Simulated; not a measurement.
# Geometry relaxation of Pt24H (part 1 of 3)

Pt24H (slab, 25 atoms in the cell), computed with DFT PBE+D3(BJ), scalar-relativistic, plane waves, PAW, no spin polarisation.

The structure derives from an entry of the Crystallography Open Database. The input holds or restrains some coordinates. Figures and captions count atoms from 1; the log counts them from 0 in places.

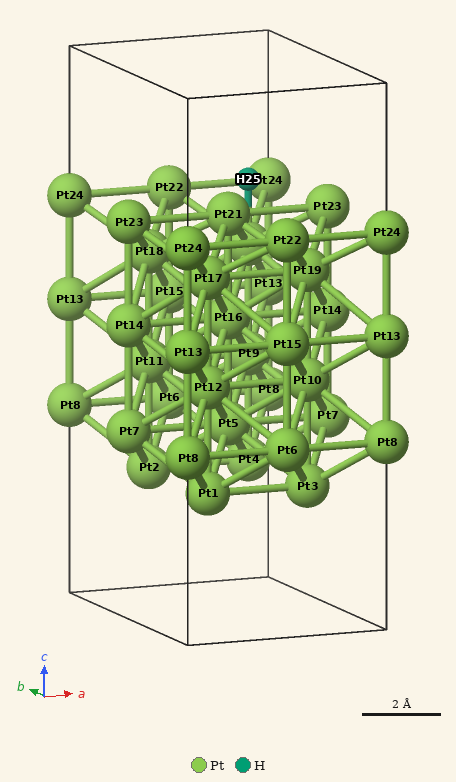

The structure as given in the input (ball-and-stick view of the cell of the calculation, with the vacuum cut short, seen slightly off an axis; atoms are numbered from 1 in the order of the input). An atom can appear more than once, as a periodic image.

Input file:
```yaml
crystal:
  lattice:
    - [5.5558884585, 0.0, 0.0]
    - [0.0, 7.857212809, 0.0]
    - [0.0, 0.0, 25.9448605731]
  atoms:
    - { symbol: Pt, position: [0.25, 0.25, 0.3276178716] }
    - { symbol: Pt, position: [0.25, 0.75, 0.3276178716] }
    - { symbol: Pt, position: [0.75, 0.25, 0.3276178716] }
    - { symbol: Pt, position: [0.75, 0.75, 0.3276178716] }
    - { symbol: Pt, position: [0.5, 0.5, 0.3811534113] }
    - { symbol: Pt, position: [0.5, 0.0, 0.3811534113] }
    - { symbol: Pt, position: [0.0, 0.5, 0.3811534113] }
    - { symbol: Pt, position: [0.0, 0.0, 0.3811534113] }
    - { symbol: Pt, position: [0.75, 0.75, 0.4346889511] }
    - { symbol: Pt, position: [0.75, 0.25, 0.4346889511] }
    - { symbol: Pt, position: [0.25, 0.75, 0.4346889511] }
    - { symbol: Pt, position: [0.25, 0.25, 0.4346889511] }
    - { symbol: Pt, position: [0.0, 0.0, 0.48812537] }
    - { symbol: Pt, position: [0.0, 0.5, 0.48812537] }
    - { symbol: Pt, position: [0.5, 0.0, 0.48812537] }
    - { symbol: Pt, position: [0.5, 0.5, 0.48812537] }
    - { symbol: Pt, position: [0.25, 0.25, 0.5455056044] }
    - { symbol: Pt, position: [0.25, 0.75, 0.5455056044] }
    - { symbol: Pt, position: [0.75, 0.25, 0.5455056044] }
    - { symbol: Pt, position: [0.75, 0.75, 0.5455056044] }
    - { symbol: Pt, position: [0.5, 0.5, 0.5927662384] }
    - { symbol: Pt, position: [0.5, 0.0, 0.5927662384] }
    - { symbol: Pt, position: [0.0, 0.5, 0.5927662384] }
    - { symbol: Pt, position: [0.0, 0.0, 0.5927662384] }
    - { symbol: H, position: [0.75, 0.75, 0.6104961468] }
basis:
  ecutwfc: 420
kpoints:
  mp_grid: { grid: [5, 4, 1] }
hamiltonian:
  xc: pbe
  dispersion: d3bj
scf:
  occupations: { method: gaussian, width: 0.1 }
output:
  forces: true
  eigenvalues: true
  write_density: true
  write_potential: true
  elf: true
  volumetric_format: npy
relax:
  adjacent_minimum: "off"
  f_tol: 0.03
  max_steps: 70
  constraints: [{ sites: [0, 1, 2, 3, 4, 5, 6, 7, 8, 9, 10, 11] }]
efield:
  axis: 3
  dipole_correction: true
```

Run on 8 threads of Arm Neoverse N1, 98 GiB of memory available, shared host.

Launched with:
```bash
dft run input.yaml --threads 8 --pin off --max-ram 22528MiB --backend cpu --events-out ev --progress --plain --runs-dir out
```

Output:
```
Engine: dft, aarch64-unknown-linux-gnu
Pseudopotentials: kind: paw
Pseudopotential: Pt, paw, valence charge 18, recommended cutoff 420 eV (normal), Pt.paw
Pseudopotential: H, paw, valence charge 1, recommended cutoff 420 eV (normal), H.paw
Functional definition: PBE
  parameter kappa = 0.804
  parameter beta = 0.06672455060314922
  exchange = pbe_x(kappa = kappa, mu = beta*pi^2/3)
  correlation = pbe_c(beta = beta)
Crystal: 25 atoms, lattice volume = 1132.592 Å³
Basis set: ecut = 420 eV, 22107 PW (Γ), exchange–correlation on 80×108×360 points (8 copies of the dense FFT grid, shifted against one another)
Bands: 260, of which v1, the nominal top of the filled ones, is band 217 counted from 1 (216 counted from 0)
Symmetry: 4 space group operations
Space group: Pmm2 (ITA 25), of the structure as read, at distance tolerance 1.0e-4 Å
k-points: 9 of 20
Non-local potential: Pt, projectors of the file, l = 0: 3, l = 1: 2, l = 2: 2, l = 3: 1
Non-local potential: H, projectors of the file, l = 0: 2, l = 1: 1
PAW form: soft (Blöchl's): semilocal exchange-correlation on the pseudo side does not see the compensation charge
PAW one-centre angular grid: Pt, 590 points (default); XC on 64 Gauss nodes
PAW one-centre angular grid: H, 110 points (default); XC on 64 Gauss nodes
Initial density: superposition of atomic densities (neutral atoms: chi_scale 0, normalization atom), corrected by the library's trained network
Initial wavefunctions: pseudopotential atomic-orbital guess
Functional: x = pbe(κ = 0.804, μ = 0.2195149727645171), c = pbe(β = 0.06672455060314922)
SCF iter   1: F=—  HF=-300571.340399 eV  |F-HF|=—  |Δ(HF+E_count)|=         —  Δρ=1.26e-2  dr2=1.80e1  ethr=1.77e-3  p=-0.015 e·Å  D=-2.36e-3 V/Å  ΔV_dip=0.06 eV  dr2_dipole=3.62e0  V_vac-E_F(+/−)=4.98/4.92 eV  ⟨swp⟩=7.1  Hψ=9685  notcnv=0  defer=99
efield: sawtooth ramp at fractional position 0.9191 (placed from the atoms, in the widest stretch of the axis that holds none; the zero of the levels goes with the place), width 0.1000; the density the first Hamiltonian is built on has a dipole p = -0.015 e·Å; the dipole correction subtracts the counter field D = -2.36e-3 V/Å, which shifts the + side's vacuum level by +0.06 eV against the − side's; the planar-averaged density in the ramp window peaks in size at 3.5e-6 e/Å³
preconditioner: auto → LDOS  [metal: Δε(μ)=0.022 eV  Ē_g=6.973 eV  σ=0.100 eV  W_gap=0.13  n_scr=230 (ndim 8)  ℏωp=17.1 eV  f_vac=0.615  D(μ)=42.25/eV (n_scr^D=346)  β→1.0]
SCF iter   2: F=—  HF=-300571.020509 eV  |F-HF|=—  |Δ(HF+E_count)|=   3.20e-1  Δρ=6.91e-3  dr2=9.26e-1  ethr=1.77e-3  p=0.062 e·Å  D=9.97e-3 V/Å  ΔV_dip=-0.26 eV  dr2_dipole=1.75e-1  V_vac-E_F(+/−)=5.30/5.56 eV  ⟨swp⟩=2.0  Hψ=2767  notcnv=0  defer=256
SCF iter   3: F=—  HF=-300570.964825 eV  |F-HF|=—  |Δ(HF+E_count)|=   5.57e-2  Δρ=2.79e-3  dr2=4.34e-1  ethr=2.14e-4  p=0.030 e·Å  D=4.75e-3 V/Å  ΔV_dip=-0.12 eV  dr2_dipole=1.07e-2  V_vac-E_F(+/−)=5.22/5.35 eV  ⟨swp⟩=2.0  Hψ=3216  notcnv=0  defer=264
SCF iter   4: F=—  HF=-300570.948921 eV  |F-HF|=—  |Δ(HF+E_count)|=   1.59e-2  Δρ=1.36e-3  dr2=1.02e-1  ethr=1.00e-4  p=0.032 e·Å  D=5.07e-3 V/Å  ΔV_dip=-0.13 eV  dr2_dipole=5.39e-6  V_vac-E_F(+/−)=5.28/5.41 eV  ⟨swp⟩=2.0  Hψ=2185  notcnv=0  defer=264
SCF iter   5: F=—  HF=-300570.948039 eV  |F-HF|=—  |Δ(HF+E_count)|=   8.83e-4  Δρ=5.61e-4  dr2=1.45e-2  ethr=2.35e-5  p=0.029 e·Å  D=4.65e-3 V/Å  ΔV_dip=-0.12 eV  dr2_dipole=3.58e-3  V_vac-E_F(+/−)=5.30/5.42 eV  ⟨swp⟩=1.7  Hψ=2443  notcnv=0  defer=264
SCF iter   6: F=—  HF=-300570.947747 eV  |F-HF|=—  |Δ(HF+E_count)|=   2.92e-4  Δρ=2.04e-4  dr2=1.36e-3  ethr=3.36e-6  p=0.027 e·Å  D=4.38e-3 V/Å  ΔV_dip=-0.11 eV  dr2_dipole=1.30e-4  V_vac-E_F(+/−)=5.30/5.41 eV  ⟨swp⟩=1.8  Hψ=3176  notcnv=0  defer=239
SCF iter   7: F=—  HF=-300570.947749 eV  |F-HF|=—  |Δ(HF+E_count)|=   1.92e-6  Δρ=1.04e-4  dr2=3.08e-4  ethr=3.14e-7  p=0.027 e·Å  D=4.32e-3 V/Å  ΔV_dip=-0.11 eV  dr2_dipole=1.64e-6  V_vac-E_F(+/−)=5.30/5.41 eV  ⟨swp⟩=1.4  Hψ=2129  notcnv=0  defer=239
SCF iter   8: F=—  HF=-300570.947771 eV  |F-HF|=—  |Δ(HF+E_count)|=   2.19e-5  Δρ=3.51e-5  dr2=3.59e-5  ethr=7.11e-8  p=0.027 e·Å  D=4.35e-3 V/Å  ΔV_dip=-0.11 eV  dr2_dipole=3.87e-7  V_vac-E_F(+/−)=5.30/5.41 eV  ⟨swp⟩=2.0  Hψ=2820  notcnv=0  defer=239
SCF iter   9: F=-300570.947781 eV  HF=-300570.947783 eV  |F-HF|=2.47e-6  |Δ(HF+E_count)|=   1.24e-5  Δρ=1.46e-5  dr2=5.97e-6  ethr=5.20e-9  p=0.027 e·Å  D=4.38e-3 V/Å  ΔV_dip=-0.11 eV  dr2_dipole=1.88e-8  V_vac-E_F(+/−)=5.30/5.41 eV  ⟨swp⟩=27.0  Hψ=24228  notcnv=0
SCF 1 converged in 9 iterations: F = -300570.947781 eV  dr2 = 5.97e-6
  Residual-converged pass: ⟨swp⟩=1.0  Hψ=2376  notcnv=0  max |occ|·‖R‖ = 7.0e-9 eV (tolerance 1.0e-8 eV)  dr2=5.97e-6  dr2_onsite=1.34e-7  max |Δocc| = 4.2e-11
  greatest PAW one-centre occupation: 1.000 electrons in one spin orbital (limit 2), on the Pt atom at site 19 (counted from 0), in its partial waves of l = 0
relax step   1: F+E_penalty+E_count = -300570.94778057 eV  Δ(F+E_penalty+E_count) = +0.000e0 eV  max|allowed force component| = 5.226e-1 eV/Å  Δτ_max = 0.0000 Å  (9 SCF iters, dr2 threshold 2.25e-5 eV, accepted)
Initial density: handed on by an earlier stage of this run
Initial wavefunctions: those handed on with the density
iter 1 solved again at ethr=7.02e-5 eV; its pass at ethr=3.10e-3 eV (dr2=3.04e-1 eV) is discarded
SCF iter   1: F=—  HF=-300570.988811 eV  |F-HF|=—  |Δ(HF+E_count)|=         —  Δρ=3.06e-3  dr2=3.36e-1  ethr=7.02e-5  p=0.027 e·Å  D=4.38e-3 V/Å  ΔV_dip=-0.11 eV  dr2_dipole=7.54e-2  V_vac-E_F(+/−)=5.31/5.42 eV  ⟨swp⟩=1.7  Hψ=6116  notcnv=0  defer=262
efield: sawtooth ramp at fractional position 0.9191 (handed on by an earlier solve), width 0.1000; the density the first Hamiltonian is built on has a dipole p = 0.027 e·Å; the dipole correction subtracts the counter field D = 4.38e-3 V/Å, which shifts the + side's vacuum level by -0.11 eV against the − side's; the planar-averaged density in the ramp window peaks in size at 2.5e-6 e/Å³
preconditioner: auto → LDOS  [metal: Δε(μ)=0.009 eV  Ē_g=7.079 eV  σ=0.100 eV  W_gap=0.05  n_scr=230 (ndim 8)  ℏωp=17.1 eV  f_vac=0.615  D(μ)=49.03/eV (n_scr^D=432)  β→1.0]
SCF iter   2: F=—  HF=-300570.980421 eV  |F-HF|=—  |Δ(HF+E_count)|=   8.39e-3  Δρ=1.19e-3  dr2=1.84e-2  ethr=7.02e-5  p=0.028 e·Å  D=4.53e-3 V/Å  ΔV_dip=-0.12 eV  dr2_dipole=1.34e-4  V_vac-E_F(+/−)=5.30/5.42 eV  ⟨swp⟩=2.0  Hψ=2987  notcnv=0  defer=262
SCF iter   3: F=—  HF=-300570.978981 eV  |F-HF|=—  |Δ(HF+E_count)|=   1.44e-3  Δρ=7.63e-4  dr2=2.32e-2  ethr=4.25e-6  p=0.022 e·Å  D=3.57e-3 V/Å  ΔV_dip=-0.09 eV  dr2_dipole=2.01e-3  V_vac-E_F(+/−)=5.32/5.42 eV  ⟨swp⟩=2.9  Hψ=4603  notcnv=0  defer=262
SCF iter   4: F=—  HF=-300570.976510 eV  |F-HF|=—  |Δ(HF+E_count)|=   2.47e-3  Δρ=2.20e-4  dr2=1.34e-3  ethr=4.25e-6  p=0.025 e·Å  D=4.05e-3 V/Å  ΔV_dip=-0.11 eV  dr2_dipole=1.84e-6  V_vac-E_F(+/−)=5.31/5.42 eV  ⟨swp⟩=2.0  Hψ=3801  notcnv=0  defer=262
SCF iter   5: F=—  HF=-300570.976476 eV  |F-HF|=—  |Δ(HF+E_count)|=   3.36e-5  Δρ=1.09e-4  dr2=4.03e-4  ethr=3.10e-7  p=0.025 e·Å  D=3.98e-3 V/Å  ΔV_dip=-0.10 eV  dr2_dipole=2.60e-7  V_vac-E_F(+/−)=5.31/5.42 eV  ⟨swp⟩=2.3  Hψ=3579  notcnv=0  defer=262
SCF iter   6: F=—  HF=-300570.976469 eV  |F-HF|=—  |Δ(HF+E_count)|=   7.33e-6  Δρ=4.60e-5  dr2=8.63e-5  ethr=9.30e-8  p=0.025 e·Å  D=4.02e-3 V/Å  ΔV_dip=-0.10 eV  dr2_dipole=7.15e-8  V_vac-E_F(+/−)=5.31/5.42 eV  ⟨swp⟩=2.0  Hψ=3160  notcnv=0  defer=262
SCF iter   7: F=-300570.976464 eV  HF=-300570.976470 eV  |F-HF|=5.51e-6  |Δ(HF+E_count)|=   7.57e-7  Δρ=2.05e-5  dr2=1.35e-5  ethr=3.94e-9  p=0.025 e·Å  D=4.03e-3 V/Å  ΔV_dip=-0.10 eV  dr2_dipole=3.52e-8  V_vac-E_F(+/−)=5.31/5.42 eV  ⟨swp⟩=23.2  Hψ=24414  notcnv=0
SCF 2 converged in 7 iterations: F = -300570.976464 eV  dr2 = 1.35e-5
[... from here on the iterations of each SCF are left out, up to the last one ...]
relax step   2: F+E_penalty+E_count = -300570.97646434 eV  Δ(F+E_penalty+E_count) = -2.868e-2 eV  max|allowed force component| = 2.881e-1 eV/Å  Δτ_max = 0.0709 Å  (7 SCF iters, dr2 threshold 1.71e-5 eV, accepted)
efield: sawtooth ramp at fractional position 0.9191 (handed on by an earlier solve), width 0.1000; the density the first Hamiltonian is built on has a dipole p = 0.025 e·Å; the dipole correction subtracts the counter field D = 4.03e-3 V/Å, which shifts the + side's vacuum level by -0.10 eV against the − side's; the planar-averaged density in the ramp window peaks in size at 2.6e-6 e/Å³
preconditioner: auto → LDOS  [metal: Δε(μ)=0.006 eV  Ē_g=7.078 eV  σ=0.100 eV  W_gap=0.04  n_scr=230 (ndim 8)  ℏωp=17.1 eV  f_vac=0.615  D(μ)=49.22/eV (n_scr^D=432)  β→1.0]
SCF 3 converged in 7 iterations: F = -300570.987901 eV  dr2 = 2.91e-6
relax step   3: F+E_penalty+E_count = -300570.98790113 eV  Δ(F+E_penalty+E_count) = -1.144e-2 eV  max|allowed force component| = 8.349e-2 eV/Å  Δτ_max = 0.0200 Å  (7 SCF iters, dr2 threshold 5.19e-6 eV, accepted)
efield: sawtooth ramp at fractional position 0.9191 (handed on by an earlier solve), width 0.1000; the density the first Hamiltonian is built on has a dipole p = 0.027 e·Å; the dipole correction subtracts the counter field D = 4.33e-3 V/Å, which shifts the + side's vacuum level by -0.11 eV against the − side's; the planar-averaged density in the ramp window peaks in size at 2.7e-6 e/Å³
preconditioner: auto → LDOS  [metal: Δε(μ)=0.008 eV  Ē_g=7.076 eV  σ=0.100 eV  W_gap=0.05  n_scr=230 (ndim 8)  ℏωp=17.1 eV  f_vac=0.615  D(μ)=49.28/eV (n_scr^D=444)  β→1.0]
SCF 4 converged in 8 iterations: F = -300570.989361 eV  dr2 = 7.59e-8
relax step   4: F+E_penalty+E_count = -300570.98936128 eV  Δ(F+E_penalty+E_count) = -1.460e-3 eV  max|allowed force component| = 5.460e-2 eV/Å  Δτ_max = 0.0212 Å  (8 SCF iters, accepted)
SCF iter   1: F=—  HF=-300570.989878 eV  |F-HF|=—  |Δ(HF+E_count)|=         —  Δρ=3.94e-4  dr2=1.13e-3  ethr=2.55e-6  p=0.027 e·Å  D=4.36e-3 V/Å  ΔV_dip=-0.11 eV  dr2_dipole=9.68e-5  V_vac-E_F(+/−)=5.30/5.42 eV  ⟨swp⟩=2.3  Hψ=4628  notcnv=0  defer=178
efield: sawtooth ramp at fractional position 0.9191 (handed on by an earlier solve), width 0.1000; the density the first Hamiltonian is built on has a dipole p = 0.027 e·Å; the dipole correction subtracts the counter field D = 4.36e-3 V/Å, which shifts the + side's vacuum level by -0.11 eV against the − side's; the planar-averaged density in the ramp window peaks in size at 2.6e-6 e/Å³
preconditioner: auto → LDOS  [metal: Δε(μ)=0.007 eV  Ē_g=7.079 eV  σ=0.100 eV  W_gap=0.04  n_scr=230 (ndim 8)  ℏωp=17.1 eV  f_vac=0.615  D(μ)=49.32/eV (n_scr^D=444)  β→1.0]
SCF iter   2: F=—  HF=-300570.989708 eV  |F-HF|=—  |Δ(HF+E_count)|=   1.71e-4  Δρ=1.45e-4  dr2=2.42e-4  ethr=2.60e-7  p=0.027 e·Å  D=4.37e-3 V/Å  ΔV_dip=-0.11 eV  dr2_dipole=3.44e-6  V_vac-E_F(+/−)=5.30/5.42 eV  ⟨swp⟩=2.0  Hψ=4424  notcnv=0  defer=204
SCF iter   3: F=—  HF=-300570.989675 eV  |F-HF|=—  |Δ(HF+E_count)|=   3.30e-5  Δρ=5.29e-5  dr2=4.20e-5  ethr=5.59e-8  p=0.028 e·Å  D=4.42e-3 V/Å  ΔV_dip=-0.11 eV  dr2_dipole=2.26e-8  V_vac-E_F(+/−)=5.30/5.42 eV  ⟨swp⟩=2.9  Hψ=4300  notcnv=0  defer=204
SCF iter   4: F=—  HF=-300570.989744 eV  |F-HF|=—  |Δ(HF+E_count)|=   6.90e-5  Δρ=1.48e-5  dr2=4.74e-6  ethr=9.69e-9  p=0.028 e·Å  D=4.41e-3 V/Å  ΔV_dip=-0.11 eV  dr2_dipole=3.53e-8  V_vac-E_F(+/−)=5.30/5.42 eV  ⟨swp⟩=2.9  Hψ=4366  notcnv=0  defer=204
SCF iter   5: F=—  HF=-300570.989744 eV  |F-HF|=—  |Δ(HF+E_count)|=   2.50e-7  Δρ=6.68e-6  dr2=1.18e-6  ethr=1.10e-9  p=0.028 e·Å  D=4.41e-3 V/Å  ΔV_dip=-0.11 eV  dr2_dipole=2.15e-9  V_vac-E_F(+/−)=5.30/5.42 eV  ⟨swp⟩=2.0  Hψ=3584  notcnv=0  defer=204
SCF iter   6: F=—  HF=-300570.989744 eV  |F-HF|=—  |Δ(HF+E_count)|=   5.02e-7  Δρ=3.02e-6  dr2=2.61e-7  ethr=2.72e-10  p=0.028 e·Å  D=4.41e-3 V/Å  ΔV_dip=-0.11 eV  dr2_dipole=8.04e-9  V_vac-E_F(+/−)=5.30/5.42 eV  ⟨swp⟩=2.0  Hψ=3162  notcnv=0  defer=204
SCF iter   7: F=-300570.989745 eV  HF=-300570.989744 eV  |F-HF|=3.95e-8  |Δ(HF+E_count)|=   1.42e-7  Δρ=1.24e-6  dr2=4.72e-8  ethr=2.31e-11  p=0.028 e·Å  D=4.41e-3 V/Å  ΔV_dip=-0.11 eV  dr2_dipole=4.28e-10  V_vac-E_F(+/−)=5.30/5.42 eV  ⟨swp⟩=19.6  Hψ=19082  notcnv=0
SCF 5 converged in 7 iterations: F = -300570.989745 eV  dr2 = 4.72e-8
relax step   5: F+E_penalty+E_count = -300570.98974453 eV  Δ(F+E_penalty+E_count) = -3.833e-4 eV  max|allowed force component| = 7.703e-3 eV/Å  Δτ_max = 0.0092 Å  (7 SCF iters, accepted)
```

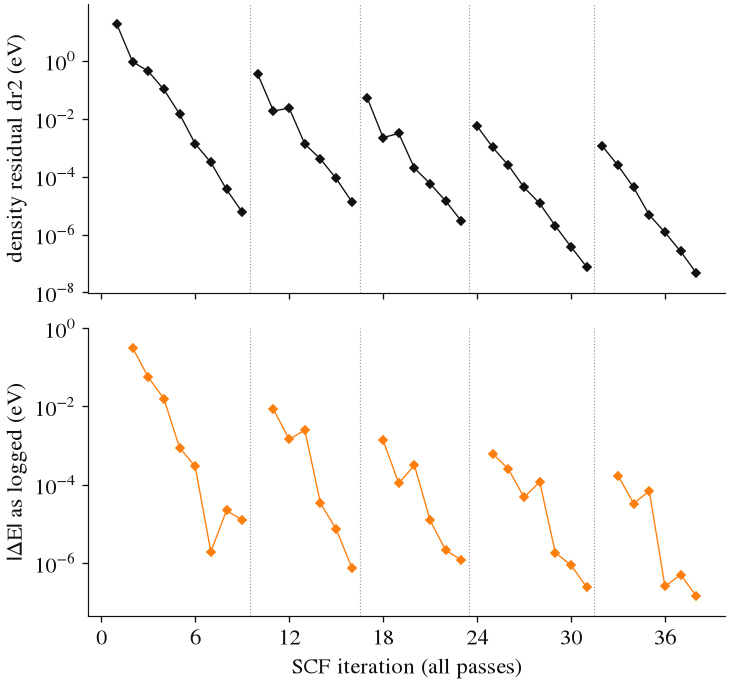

Convergence of the self-consistent field: density residual dr2 and size of the energy change against the SCF iteration. The dotted lines part the SCF passes of the relaxation: geometry steps, rejected trials and re-solves on a re-selected basis. The 5 passes take 7 to 9 iterations each, 38 in all.

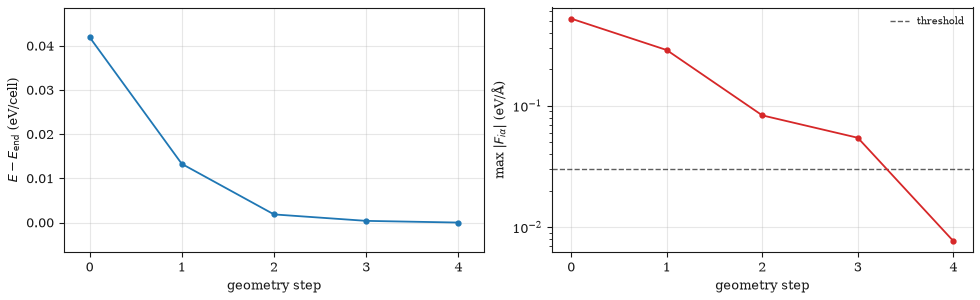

Progress of the restrained relaxation, step by step (the first geometry is step 0 here and step 1 in the log).

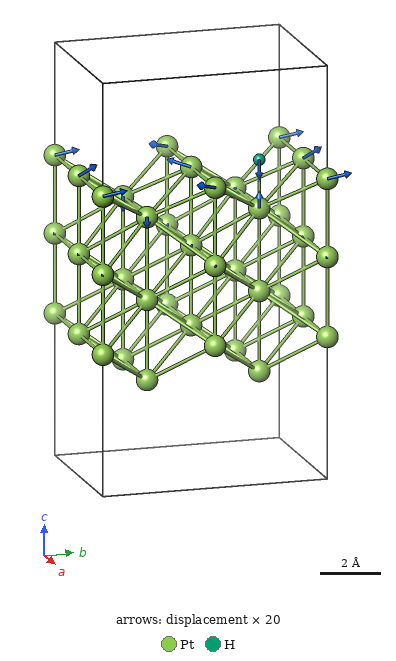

The starting structure with the displacements as blue arrows, magnified 20 times (ball-and-stick view of the cell of the calculation, with the vacuum cut short, seen slightly off an axis). The largest moves, 0.044 Å, are those of Pt21, Pt22, Pt23 and Pt24. Largest moves by element: Pt 0.044 Å, H 0.036 Å. The lattice vectors keep their values. Among the contacts that change: Pt20–H25 1.686 → 1.620 Å, Pt21–Pt23 2.778 → 2.741 Å, Pt9–Pt20 2.875 → 2.906 Å, Pt18–Pt21 2.700 → 2.727 Å. After 4 geometry steps the energy has fallen by 42.0 meV per cell of the calculation. Largest force component left free by the constraints: 0.52 eV/Å at the start, 0.0077 eV/Å at the end. (Atoms are counted from 1 in the order of the input.)
